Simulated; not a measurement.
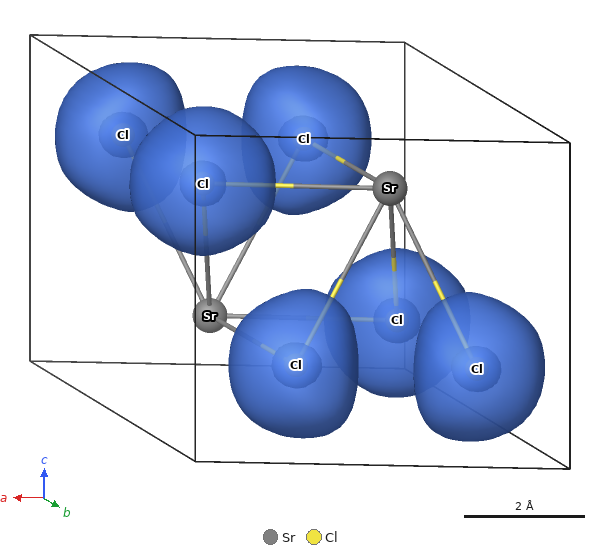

Figure 1: SrCl3. Isosurface of the electron localisation function at 0.7 (blue), seen at an oblique angle. Only the valence region is drawn (cores and ρ < 0.01 e/Å³ removed). Sticks mark near contacts.

Space group P6₃/mmc; a cell that goes back to a database of computed crystals (as listed there, or changed since), not necessarily the ambient phase; started from the database_194 prototype, which need not be the ambient phase.

All numbers below come from DFT PBE, scalar-relativistic, plane waves, PAW.

The calculation's input:

```
crystal:
  lattice:
    - [3.1699231333, -5.4904677691, 0.0]
    - [3.1699231333, 5.4904677691, 0.0]
    - [0.0, 0.0, 5.721023]
  atoms:
    - { symbol: Sr, position: [0.666666, 0.333334, 0.25] }
    - { symbol: Sr, position: [0.333334, 0.666666, 0.75] }
    - { symbol: Cl, position: [0.346076, 0.173039, 0.75] }
    - { symbol: Cl, position: [0.826961, 0.173039, 0.75] }
    - { symbol: Cl, position: [0.826961, 0.653924, 0.75] }
    - { symbol: Cl, position: [0.653924, 0.826961, 0.25] }
    - { symbol: Cl, position: [0.173039, 0.826961, 0.25] }
    - { symbol: Cl, position: [0.173039, 0.346076, 0.25] }
basis:
  ecutwfc: 420
kpoints:
  mp_grid: { grid: [6, 6, 8] }
hamiltonian:
  xc: pbe
scf:
  occupations: { method: gaussian, width: 0.1 }
output:
  forces: true
  stress: true
  eigenvalues: true
  write_density: true
  write_potential: true
  elf: true
  volumetric_format: npy
relax:
  adjacent_minimum: "off"
  f_tol: 0.01
  max_steps: 80
  cell: { stress_tol: 0.05 }
```

Run with:

```sh
dft run input.yaml --threads 1 --pin off --max-ram 2560MiB --backend cpu --events-out ev --progress --plain --runs-dir out
```

Below, planes, directions and counts refer to the conventional cell (a = 6.30 Å, b = 6.30 Å, c = 5.73 Å, α = 90.00°, β = 90.00°, γ = 120.00°).

The fields are those of the relaxed geometry.

Question: Where are the electrons localised?

Answer: The ELF exceeds this value in six regions wrapped around Cl (the valence shell of each), counted in one cell of 8 atoms. Regions shared between cells count once.

Values along some short contacts:
Sr–Cl (3.15 Å): the ELF is about 0.10 at the midpoint (no shared electron pair shows on this line). Sr–Cl (3.36 Å): the ELF is about 0.05 at the midpoint (no localised pair shows between them).

Question: Does the calculation make it a metal, or give it a gap?

Answer: It is gapless in this calculation (a metal or semimetal).

The PBE cell relaxation behind this (8 atoms in its input) needed 90 s (wall time) on one thread of Arm Neoverse V1, with a peak memory of 0.52 GiB. The host was shared, so the time is rough. The program was a development build.
